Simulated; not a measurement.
**Ti3Al: one change and its effect**

System: Ti3Al (4 atoms in the cell).
Method of run 1: DFT PBEsol, scalar-relativistic, plane waves, PAW, no spin polarisation.

The structure derives from a Materials Project entry. Text and figures count atoms from 1; the logs count them from 0 in places.

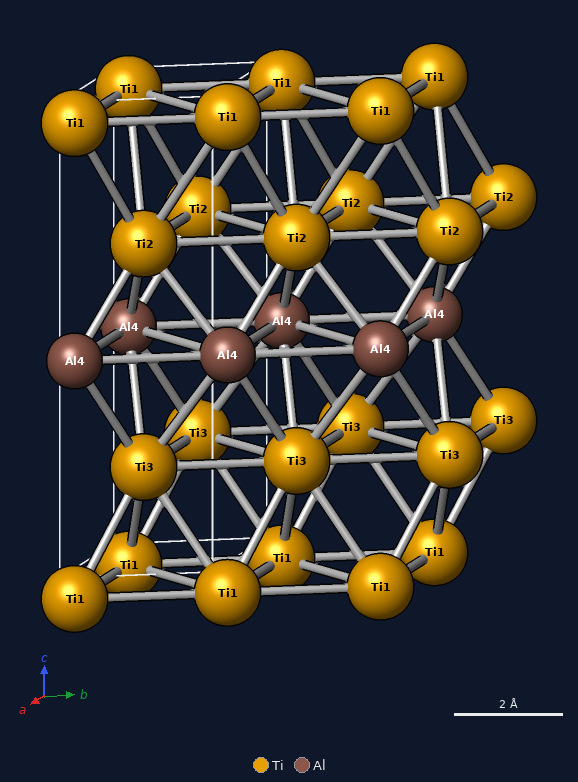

Fig. 1: The structure as given in the input (ball-and-stick view of the cell of the calculation, repeated 2 × 3 × 1, seen slightly off an axis; atoms are numbered from 1 in the order of the input). An atom can appear more than once, as a periodic image. Near neighbours in the periodic cell (some may lie outside the picture): Ti has 12 Ti at 2.82 to 3.07 Å; Ti has 3 Al at 2.60 to 2.84 Å and 9 Ti at 2.82 to 3.07 Å; Al has 6 Al at 2.90 Å and 6 Ti at 2.60 to 2.84 Å.

**The input, run 1**
```yaml
crystal:
  lattice:
    - [2.8957824532, 0.0, 0.0]
    - [-1.4478912266, 2.5078211683, 0.0]
    - [0.0, 0.0, 9.1393541757]
  atoms:
    - { symbol: Ti, position: [0.6666666667, 0.3333333333, 0.0] }
    - { symbol: Ti, position: [0.3333333333, 0.6666666667, 0.7183510673] }
    - { symbol: Ti, position: [0.3333333333, 0.6666666667, 0.2488238562] }
    - { symbol: Al, position: [0.6666666667, 0.3333333333, 0.5] }
basis:
  ecutwfc: 420
kpoints:
  mp_grid: { grid: [18, 18, 6] }
hamiltonian:
  xc: pbesol
scf:
  occupations: { method: gaussian, width: 0.15 }
output:
  forces: true
  stress: true
  eigenvalues: true
```

Command:
```bash
dft run input.yaml --threads 1 --pin off --max-ram 2560MiB --backend cpu --events-out ev --progress --plain --runs-dir out
```

Hardware: 1 thread of Intel Xeon (Sapphire Rapids), 32 GiB of memory available, shared host.

**Output, shortened to warnings, some set-up lines, iterations and results (run 1)**
```
Basis set: ecut = 420 eV, 1267 PW (Γ), exchange–correlation on 40×40×128 points (8 copies of the dense FFT grid, shifted against one another)
Symmetry: 6 space group operations
k-points: 202 of 1944 (time reversal used)
Initial density: superposition of atomic densities (neutral atoms: chi_scale 0, normalization atom), corrected by the library's trained network
[...]
SCF iter   1: F=—  HF=-7946.468800 eV  |F-HF|=—  |Δ(HF+E_count)|=         —  Δρ=1.07e-2  dr2=2.85e-1  ethr=1.77e-3  ⟨swp⟩=5.1  Hψ=20068  notcnv=0
SCF iter   2: F=—  HF=-7946.463057 eV  |F-HF|=—  |Δ(HF+E_count)|=   5.74e-3  Δρ=1.06e-2  dr2=3.77e-1  ethr=7.31e-4  ⟨swp⟩=1.8  Hψ=6798  notcnv=0
SCF iter   3: F=—  HF=-7946.460812 eV  |F-HF|=—  |Δ(HF+E_count)|=   2.24e-3  Δρ=4.49e-3  dr2=1.84e-1  ethr=7.31e-4  ⟨swp⟩=2.0  Hψ=5973  notcnv=0  defer=2
SCF iter   4: F=—  HF=-7946.449082 eV  |F-HF|=—  |Δ(HF+E_count)|=   1.17e-2  Δρ=1.47e-3  dr2=3.83e-3  ethr=4.71e-4  ⟨swp⟩=1.4  Hψ=6004  notcnv=0  defer=5
SCF iter   5: F=—  HF=-7946.448768 eV  |F-HF|=—  |Δ(HF+E_count)|=   3.14e-4  Δρ=7.68e-4  dr2=1.47e-3  ethr=9.81e-6  ⟨swp⟩=2.1  Hψ=6619  notcnv=0  defer=10
SCF iter   6: F=—  HF=-7946.448714 eV  |F-HF|=—  |Δ(HF+E_count)|=   5.33e-5  Δρ=3.83e-4  dr2=1.06e-4  ethr=3.78e-6  ⟨swp⟩=1.2  Hψ=4885  notcnv=0  defer=11
SCF iter   7: F=—  HF=-7946.448715 eV  |F-HF|=—  |Δ(HF+E_count)|=   1.07e-6  Δρ=1.59e-4  dr2=1.47e-5  ethr=2.72e-7  ⟨swp⟩=2.1  Hψ=5797  notcnv=0  defer=12
SCF iter   8: F=—  HF=-7946.448647 eV  |F-HF|=—  |Δ(HF+E_count)|=   6.82e-5  Δρ=4.29e-5  dr2=8.36e-7  ethr=3.76e-8  ⟨swp⟩=2.1  Hψ=6607  notcnv=0  defer=15
SCF iter   9: F=—  HF=-7946.448647 eV  |F-HF|=—  |Δ(HF+E_count)|=   6.67e-8  Δρ=1.11e-5  dr2=1.99e-7  ethr=2.14e-9  ⟨swp⟩=1.2  Hψ=5210  notcnv=0  defer=15
SCF iter  10: F=-7946.448647 eV  HF=-7946.448647 eV  |F-HF|=9.07e-9  |Δ(HF+E_count)|=   6.44e-9  Δρ=3.60e-6  dr2=1.26e-8  ethr=2.56e-10  ⟨swp⟩=3.7  Hψ=13613  notcnv=0
SCF 1 converged in 10 iterations: F = -7946.448647 eV  dr2 = 1.26e-8
SCF converged after 10 iterations
Free energy (F): -7946.448647 eV
Harris-Foulkes:  -7946.448647 eV  (|F-HF|=9.07e-9)
Internal energy: -7946.396962 eV  (E = F + TS)
E sigma→0 (E₀):  -7946.422805 eV
Entropy (-TS):   -0.051685 eV (-12.921 meV/atom)
Fermi energy:    12.082329 eV
--- Per-component energies (eV) ---
  E_band       = -484.298076
  E_kinetic    = 842.044627
  E_local      = -3165.767891  (includes V_loc(G=0)·N_el)
  E_nonlocal   = 38.927719
  E_hartree    = 1355.311409
  E_xc         = -330.448691
  E_vxc        = -394.859107  (∫ρ·V_xc dr)
  E_paw        = -3522.485075  (= ΣΔE_a)
  E_vpaw       = -515.267042  (= ΣTr[D̂ρ^β])
  E_aug_tail   = 0.000329  (compensation charges beyond the density's cutoff)
  E_ewald      = -3164.416680
  E_core_change = 0.437292  (= ΣΔE_core)
  E_smearing   = -0.051685  (= −TS)
  E_closure    = -0.000000  (closes the sum)
  Σ components = -7946.448647   (vs F -7946.448647, Δ=0.00e0)
--- Forces (eV/Å), atoms counted from 1 ---
  atom   1  Ti     0.00000000     0.00000000    -0.32541244
  atom   2  Ti     0.00000000    -0.00000000     2.24428266
  atom   3  Ti     0.00000000    -0.00000000    -0.27560056
  atom   4  Al    -0.00000000     0.00000000    -1.64328660
  max |Σ_I F_I| component: 1.69e-5 eV/Å
--- Stress (GPa, compression-positive) ---
       -0.040378       0.000000       0.000000
        0.000000      -0.040378       0.000000
        0.000000       0.000000       5.116703
  P = ⅓ Tr σ = 1.6786 GPa (16.786 kbar)
```

Run 2 used a changed input.

**The two runs side by side**

| quantity | run 1 | run 2 |
| --- | --- | --- |
| outcome | converged | converged |
| free energy per atom (eV) | −1986.6122 | −1986.6316 |
| energy per atom, smearing taken to zero (eV) | −1986.6057 | −1986.6267 |
| gap on the mesh (eV) | 0.00 | 0.00 |
| pressure (GPa) | 1.68 | 1.97 |
| largest force (eV/Å) | 2.244 | 2.059 |
| SCF iterations | 10 | 9 |
| irreducible k-points | 202 | 202 |
| plane waves at Γ | 1267 | 1267 |
| wall time (shared host) | 17 s | 21 s |

Which change of the input explains these differences?

The change (lines with − go, lines with + come):
```diff
-    - { symbol: Ti, position: [0.3333333333, 0.6666666667, 0.7183510673] }
+    - { symbol: Ti, position: [0.3333333333, 0.6666666667, 0.7785303742] }
```

With the same functional and potentials, run 2 lies 19.5 meV per atom lower. The pressure goes from 1.68 to 1.97 GPa. The largest force goes from 2.244 to 2.059 eV/Å. The SCF takes 9 iterations against 10.

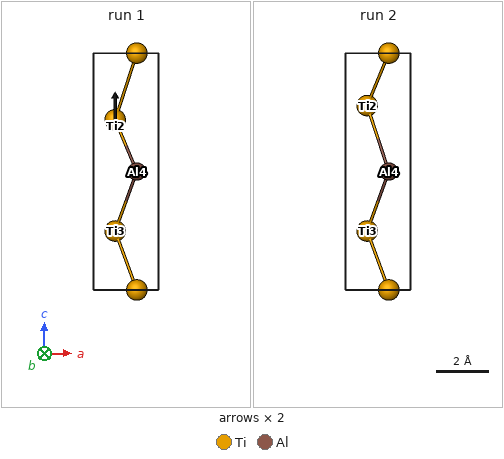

Fig. 2: The two input geometries at one scale (ball-and-stick view of the cell of the calculation, along the b axis). The black arrows on the first give the shifts of the atoms relative to the cell, magnified 2 times. The atom that moves furthest is a Ti atom (0.55 Å). Al stays in place. The lattice vectors keep their values. Among the contacts that change: Ti–Ti 3.069 → 2.625 Å, Al–Ti 2.603 → 3.046 Å.

**Output, shortened to warnings, some set-up lines, iterations and results (run 2)**
```
Basis set: ecut = 420 eV, 1267 PW (Γ), exchange–correlation on 40×40×128 points (8 copies of the dense FFT grid, shifted against one another)
Symmetry: 6 space group operations
k-points: 202 of 1944 (time reversal used)
Initial density: superposition of atomic densities (neutral atoms: chi_scale 0, normalization atom), corrected by the library's trained network
[...]
SCF iter   1: F=—  HF=-7946.550131 eV  |F-HF|=—  |Δ(HF+E_count)|=         —  Δρ=1.13e-2  dr2=2.03e-1  ethr=1.77e-3  ⟨swp⟩=4.8  Hψ=20289  notcnv=0
SCF iter   2: F=—  HF=-7946.536719 eV  |F-HF|=—  |Δ(HF+E_count)|=   1.34e-2  Δρ=8.33e-3  dr2=1.60e-1  ethr=5.21e-4  ⟨swp⟩=1.8  Hψ=6673  notcnv=0
SCF iter   3: F=—  HF=-7946.530950 eV  |F-HF|=—  |Δ(HF+E_count)|=   5.77e-3  Δρ=3.21e-3  dr2=7.05e-2  ethr=4.10e-4  ⟨swp⟩=2.0  Hψ=6027  notcnv=0
SCF iter   4: F=—  HF=-7946.527624 eV  |F-HF|=—  |Δ(HF+E_count)|=   3.33e-3  Δρ=1.42e-3  dr2=1.77e-2  ethr=1.81e-4  ⟨swp⟩=2.0  Hψ=5674  notcnv=0
SCF iter   5: F=—  HF=-7946.526722 eV  |F-HF|=—  |Δ(HF+E_count)|=   9.02e-4  Δρ=5.99e-4  dr2=1.71e-3  ethr=4.53e-5  ⟨swp⟩=1.2  Hψ=4895  notcnv=0
SCF iter   6: F=—  HF=-7946.526632 eV  |F-HF|=—  |Δ(HF+E_count)|=   8.92e-5  Δρ=1.93e-4  dr2=8.44e-5  ethr=4.39e-6  ⟨swp⟩=1.3  Hψ=4910  notcnv=0
SCF iter   7: F=—  HF=-7946.526592 eV  |F-HF|=—  |Δ(HF+E_count)|=   4.05e-5  Δρ=7.85e-5  dr2=4.10e-6  ethr=2.17e-7  ⟨swp⟩=1.7  Hψ=5231  notcnv=0  defer=10
SCF iter   8: F=—  HF=-7946.526592 eV  |F-HF|=—  |Δ(HF+E_count)|=   1.23e-7  Δρ=1.90e-5  dr2=1.25e-7  ethr=1.05e-8  ⟨swp⟩=1.1  Hψ=4855  notcnv=0  defer=10
SCF iter   9: F=-7946.526592 eV  HF=-7946.526592 eV  |F-HF|=3.56e-8  |Δ(HF+E_count)|=   3.05e-8  Δρ=4.69e-6  dr2=4.26e-8  ethr=2.56e-10  ⟨swp⟩=4.3  Hψ=14999  notcnv=0
SCF 1 converged in 9 iterations: F = -7946.526592 eV  dr2 = 4.26e-8
SCF converged after 9 iterations
Free energy (F): -7946.526592 eV
Harris-Foulkes:  -7946.526592 eV  (|F-HF|=3.56e-8)
Internal energy: -7946.486845 eV  (E = F + TS)
E sigma→0 (E₀):  -7946.506718 eV
Entropy (-TS):   -0.039747 eV (-9.937 meV/atom)
Fermi energy:    12.166132 eV
--- Per-component energies (eV) ---
  E_band       = -481.712116
  E_kinetic    = 843.507948
  E_local      = -3886.338818  (includes V_loc(G=0)·N_el)
  E_nonlocal   = 38.705424
  E_hartree    = 1716.859063
  E_xc         = -330.732473
  E_vxc        = -395.314557  (∫ρ·V_xc dr)
  E_paw        = -3522.769136  (= ΣΔE_a)
  E_vpaw       = -515.987210  (= ΣTr[D̂ρ^β])
  E_aug_tail   = 0.000320  (compensation charges beyond the density's cutoff)
  E_ewald      = -2806.156465
  E_core_change = 0.437292  (= ΣΔE_core)
  E_smearing   = -0.039747  (= −TS)
  E_closure    = -0.000000  (closes the sum)
  Σ components = -7946.526592   (vs F -7946.526592, Δ=0.00e0)
--- Forces (eV/Å), atoms counted from 1 ---
  atom   1  Ti     0.00000000     0.00000000     1.19757564
  atom   2  Ti    -0.00000000    -0.00000000    -2.05858820
  atom   3  Ti     0.00000000    -0.00000000     0.26032985
  atom   4  Al     0.00000000    -0.00000000     0.60066969
  max |Σ_I F_I| component: 1.30e-5 eV/Å
--- Stress (GPa, compression-positive) ---
        1.729753       0.000000       0.000000
        0.000000       1.729753       0.000000
        0.000000       0.000000       2.441030
  P = ⅓ Tr σ = 1.9668 GPa (19.668 kbar)
```
